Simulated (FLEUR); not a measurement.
## A series of single points on HgS

System: HgS (Fm-3m, 2 atoms in the cell).
Method: Kohn-Sham DFT of a periodic cell, PBEsol, all-electron, no spin polarisation (FLEUR MaX-R8.1 (later development tree)).

The 7 runs differ only in the geometry, by an even scaling of the cell at fixed fractional positions. The structure derives from a Materials Project entry.

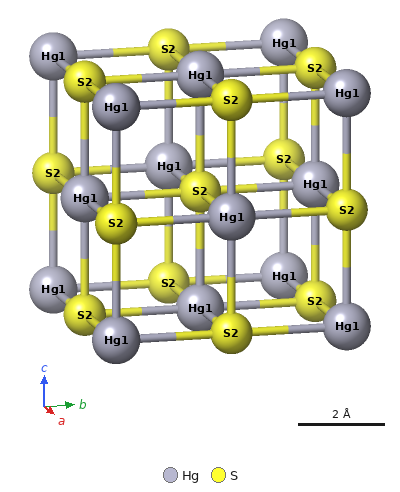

Figure 1. The structure of run 4 (ball-and-stick view of the cell 4 times as large as that of the calculation, set on its symmetry axes, seen slightly off an axis; atoms are numbered from 1 in the order of the input). An atom can appear more than once, as a periodic image.

**Input of run 4**
```
<?xml version="1.0" encoding="UTF-8" standalone="no"?>
<fleurInput fleurInputVersion="0.39">
   <comment>
      HgS                                                                                                 
   </comment>
   <calculationSetup>
      <cutoffs Kmax="4.41" Gmax="13.7" GmaxXC="13.7" numbands="0"/>
      <scfLoop itmax="60" minDistance="0.00001" maxIterBroyd="15" imix="Anderson" alpha="0.05" precondParam="0.0" spinf="2.0" sdNocoIR="T"/>
      <coreElectrons ctail="T" frcor="F" kcrel="0" coretail_lmax="0"/>
      <xcFunctional name="PBEs" relativisticCorrections="F"/>
      <magnetism jspins="1"/>
      <soc l_soc="F" theta="0.0" phi="0.0" spav="F"/>
      <expertModes spex="0" secvar="F"/>
      <geometryOptimization l_f="F" forcealpha="1.0" forcemix="BFGS" epsdisp="0.00001" epsforce="0.00001"/>
      <ldaU l_linMix="F" mixParam="0.05" spinf="1.0"/>
   </calculationSetup>
   <cell>
      <bzIntegration valenceElectrons="26.0" mode="hist" fermiSmearingEnergy="0.00183747">
         <kPointListSelection listName="default-1"/>
         <!-- k-points included here -->
         <xi:include xmlns:xi="http://www.w3.org/2001/XInclude" href="kpts.xml"> </xi:include>
      </bzIntegration>
      <!-- symmetry operations included here -->
      <xi:include xmlns:xi="http://www.w3.org/2001/XInclude" href="sym.xml"> </xi:include>
      <bulkLattice scale="1.0">
         <bravaisMatrix>
            <row-1>    0.0000000000000000     5.2737815281193186     5.2737815281193186</row-1>
            <row-2>    5.2737815281193186     0.0000000000000000     5.2737815281193186</row-2>
            <row-3>    5.2737815281193186     5.2737815281193186     0.0000000000000000</row-3>
         </bravaisMatrix>
      </bulkLattice>
   </cell>
   <atomSpecies>
      <species name="Mercury (Hg)" element="Hg" atomicNumber="80">
         <mtSphere radius="2.52" gridPoints="859" logIncrement="0.016"/>
         <atomicCutoffs lmax="10" lnonsphr="10"/>
         <electronConfig flipSpins="F">
            <coreConfig>(1s1/2) (2s1/2) (2p1/2) (2p3/2) (3s1/2) (3p1/2) (3p3/2) (4s1/2) (3d3/2) (3d5/2) (4p1/2) (4p3/2) (4d3/2) (4d5/2) (4f5/2) (4f7/2)</coreConfig>
            <valenceConfig>(5s1/2) (5p1/2) (5p3/2) (6s1/2) (5d3/2) (5d5/2)</valenceConfig>
         </electronConfig>
         <energyParameters s="6" p="6" d="5" f="5"/>
         <lo type="SCLO" l="0" n="5" eDeriv="0"/>
         <lo type="SCLO" l="1" n="5" eDeriv="0"/>
         <lo type="SCLO" l="1" n="5" eDeriv="1"/>
         <lo type="SCLO" l="2" n="5" eDeriv="2"/>
         <lo type="SCLO" l="3" n="5" eDeriv="2"/>
      </species>
      <species name="Sulfur (S)" element="S" atomicNumber="16">
         <mtSphere radius="2.22" gridPoints="757" logIncrement="0.015"/>
         <atomicCutoffs lmax="9" lnonsphr="9"/>
         <electronConfig flipSpins="F">
            <coreConfig>(1s1/2) (2s1/2) (2p1/2) (2p3/2)</coreConfig>
            <valenceConfig>(3s1/2) (3p1/2) (3p3/2)</valenceConfig>
            <stateOccupation state="(3p1/2)" spinUp="0.666667" spinDown="0.666667"/>
            <stateOccupation state="(3p3/2)" spinUp="1.333333" spinDown="1.333333"/>
         </electronConfig>
         <energyParameters s="3" p="3" d="3" f="4"/>
         <lo type="SCLO" l="0" n="3" eDeriv="2"/>
         <lo type="SCLO" l="1" n="3" eDeriv="2"/>
         <lo type="SCLO" l="2" n="3" eDeriv="2"/>
         <lo type="SCLO" l="3" n="4" eDeriv="2"/>
      </species>
   </atomSpecies>
   <atomGroups>
      <atomGroup species="Mercury (Hg)">
         <relPos label="                   1">.0000000000 .0000000000 .0000000000</relPos>
         <force calculate="T" relaxXYZ="TTT"/>
      </atomGroup>
      <atomGroup species="Sulfur (S)">
         <relPos label="                   2">1.000/2.000 1.000/2.000 1.000/2.000</relPos>
         <force calculate="T" relaxXYZ="TTT"/>
      </atomGroup>
   </atomGroups>
   <output dos="F" band="F" slice="F">
      <checks vchk="F" cdinf="F"/>
      <bandDOS minEnergy="-.5*Htr" maxEnergy="0.5*Htr" sigma="0.015" storeEVData="T"/>
      <vacuumDOS vacdos="F" integ="F" star="F" nstars="0" locx1="0.0" locy1="0.0" locx2="0.0" locy2="0.0" nstm="0" tworkf="0.0"/>
      <unfoldingBand unfoldBand="F" supercellX="1" supercellY="1" supercellZ="1"/>
      <plotting iplot="0" polar="F">
         <plot TwoD="T" vec1="  1.0  0.0  0.0" vec2="  0.0  1.0  0.0" vec3="  0.0  0.0  1.0" zero="  0.0  0.0  0.0" file="plot"/>
      </plotting>
      <chargeDensitySlicing numkpt="0" minEigenval="0.0" maxEigenval="0.0" nnne="0" pallst="F"/>
      <specialOutput eonly="F"/>
      <moessbauerParams electricFieldGradient="T" isomerShift="T" coreHyperfine="T" valenceHyperfine="T"/>
      <magneticCircularDichroism mcd="F" energyLo="-10.0" energyUp="0.0"/>
   </output>
  <!-- We include the file relax.xml here to enable relaxations (see documentation) -->
  <xi:include xmlns:xi="http://www.w3.org/2001/XInclude" href="relax.xml"> <xi:fallback/> </xi:include>
</fleurInput>
```

Command:
```bash
inpgen -f crystal.txt -profile fastHighL; fleur_MPI
```

Lattice vectors (Å) and fractional positions of run 4:
```
   0.000000    2.790765    2.790765
   2.790765    0.000000    2.790765
   2.790765    2.790765    0.000000
Hg  0.000000  0.000000  0.000000
S   0.500000  0.500000  0.500000
```

Run 3 has the same physical settings and fractional positions; its lattice vectors (Å) are:
```
   0.000000    2.772034    2.772034
   2.772034    0.000000    2.772034
   2.772034    2.772034    0.000000
```

**Results, with one run withheld**

```csv
run,volume per atom (Å³),"free energy per atom, from the lowest run given (meV)"
1,20.431,0.00
2,20.866,4.11
3,21.301,?
4,21.736,23.85
5,22.170,38.55
6,22.605,55.90
7,23.040,75.60
```

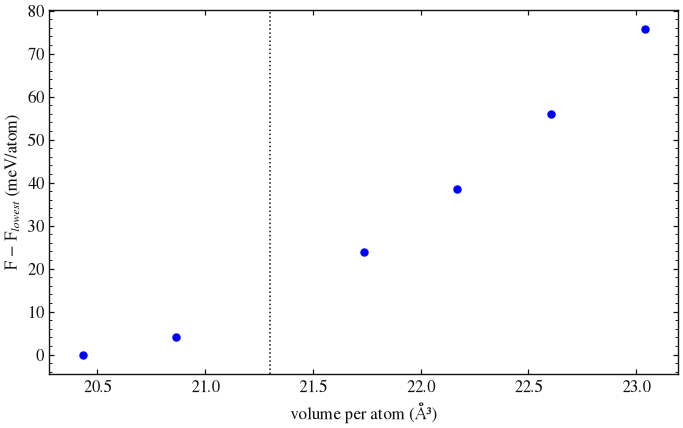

Figure 2. Free energy per atom of the runs given; the dotted line marks run 3.

Fit the runs given and predict run 3.

A cubic polynomial in V^(−2/3) (the Birch–Murnaghan form), fitted to the 6 runs given, misses them by at most 0.02 meV per atom. With x = V^(−2/3) − 0.12824 Å⁻², it reads F = 25.075 − 7914.5 x + 5.9553e+05 x² + 3.0685e+06 x³ (meV per atom). At run 3 it gives 12.23 meV per atom, and the run itself gives 12.23. The fit has no minimum inside this range.

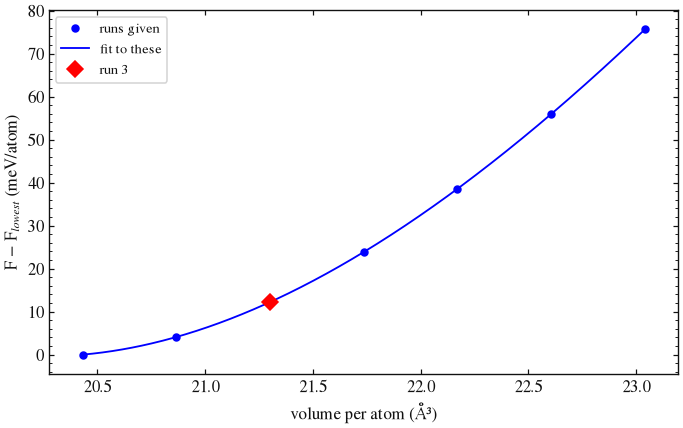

Figure 3. The fit and the withheld run.

**Output (run 3)**
```
Welcome to FLEUR        (www.flapw.de)
      MaX-Release 8.1          (www.max-centre.eu)

 ========== k-point set info ==========
 Selected k-point list: default-1
 k-point list type: mesh
 8 x 8 x 8
 Number of k points: 29

 ------------Calculation Setup---------------------------
 Number of MPI-tasks      :            1
 Number of PE/node        :            1
 Number of OMP-threads    :            1
 Most efficient MPI parallelization for:
           1          29
 Additional eigenvalue parallelization possible
 Number of basis functions:          514
 Approximate size of matrices (H+S) per k-point:         0.004 GB
 --------------------------------------------------------

 Iteration:     1   Distance:      11.92680417 me/bohr^3

 Iteration:     2   Distance:      10.83224572 me/bohr^3

 Iteration:     3   Distance:       5.69693233 me/bohr^3

 Iteration:     4   Distance:       2.48410468 me/bohr^3

 Iteration:     5   Distance:       1.22293018 me/bohr^3

 Iteration:     6   Distance:       0.59150852 me/bohr^3

 Iteration:     7   Distance:       0.26599801 me/bohr^3

 Iteration:     8   Distance:       0.04660908 me/bohr^3

 Iteration:     9   Distance:       0.03124974 me/bohr^3

 Iteration:    10   Distance:       0.00498386 me/bohr^3

 Iteration:    11   Distance:       0.00098229 me/bohr^3

 Iteration:    12   Distance:       0.00092114 me/bohr^3

 Iteration:    13   Distance:       0.00009145 me/bohr^3

 Iteration:    14   Distance:       0.00006913 me/bohr^3

 Iteration:    15   Distance:       0.00001568 me/bohr^3

 Iteration:    16   Distance:       0.00001376 me/bohr^3

 Iteration:    17   Distance:       0.00000653 me/bohr^3

 ********************************************************************
 Run finished successfully
 Stop message:
   all done
 ********************************************************************
```

Notes: Spin–orbit coupling is left out, which matters for Hg.

Wall-clock times with 2 atoms in the input: PBEsol equation of state (6 runs), 28 to 33 s each; PBEsol single point, 31 s. They ran on one thread of Intel Xeon 6975P-C (Granite Rapids). Each time covers all that its run computed. The hosts were shared with other jobs.
